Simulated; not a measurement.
```yaml
crystal:
  lattice:
    - [3.95329, 0.00000, 0.00000]
    - [-1.97664, 3.42365, 0.00000]
    - [0.00000, 0.00000, 5.59221]
  atoms:
    - { symbol: Sn, position: [0.33333, 0.66667, 0.25000] }
    - { symbol: Sn, position: [0.66667, 0.33333, 0.75000] }
    - { symbol: Ir, position: [0.00000, 0.00000, 0.00000] }
    - { symbol: Ir, position: [0.00000, 0.00000, 0.50000] }
```

Space group P6₃/mmc; computed pressure about 2 GPa in this cell; computed without spin polarisation.

The calculation used DFT, PBEsol, PAW with the program's default frozen-core files, scalar-relativistic.

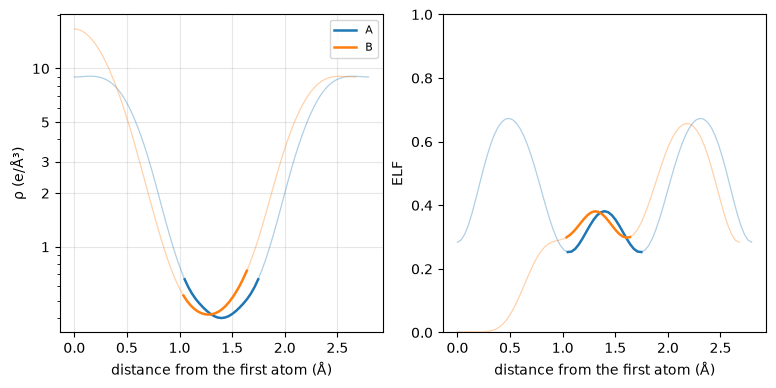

SnIr. Valence electron density and ELF along straight lines between neighbouring atoms. Thin, pale parts lie inside the atomic spheres.

In a PAW calculation such maps are meaningful between the atoms, not at the nuclei.

Which curve belongs to which contact (Ir–Ir and Sn–Ir)? The first atom named is at distance zero.

Curve A: Ir–Ir (2.80 Å): ρ is about 0.4 e/Å³ halfway; the ELF is about 0.40 at the midpoint. Curve B: Sn–Ir (2.68 Å): ρ is about 0.42 e/Å³ halfway; the ELF is about 0.40 at the midpoint.

Cost: the run behind this (4 atoms in its input) took 13 s of wall time on one thread of Arm Neoverse V2, with a peak memory of 0.5 GiB. The command was `dft run input.yaml --threads 1 --pin off --max-ram 4096MiB --backend cpu --events-out ev --progress --plain --runs-dir out`. The host was shared with other jobs. The program was a development build.
